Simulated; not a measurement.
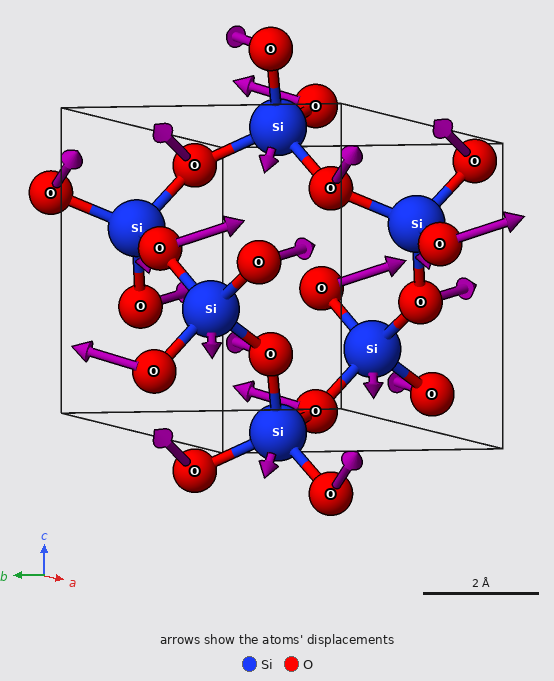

Phonons of solid SiO₂, at the zone centre. The optical levels lie at 128 (×2), 219, 256 (×2), 336, 338, 374 (×2), 430 (×2), 451, 478, 676 (×2), 751, 776 (×2), 1028 (×2), 1038, 1047, 1120 (×2) cm⁻¹. One mode is drawn. Displacements are drawn as purple arrows; their common scale and sign are arbitrary. Style: ball-and-stick. Shown: the cell of the calculation, from a free direction.

All numbers below come from DFT PBE+D3(BJ), scalar-relativistic, plane waves, PAW. Settings: plane-wave cutoff 420 eV; k-point mesh 6 × 6 × 4; occupations gaussian; smearing width 0.05 eV; no spin polarisation.

Frequencies are those without the non-analytic (LO–TO) term.

> To which level does it belong?

The level at 338 cm⁻¹. This is the A₂ mode, optical level 5 of 16, counted from below, infrared-active by symmetry. It mainly bends the O–Si bonds; the kinetic energy is shared as O 89 %, Si 11 %.

A run of the PBE+D3(BJ) phonon calculation behind this needed 48 s of wall time on 2 threads of Intel Xeon 6975P-C (Granite Rapids), with a peak memory of 0.58 GiB. The host was shared, and the program was a development build.
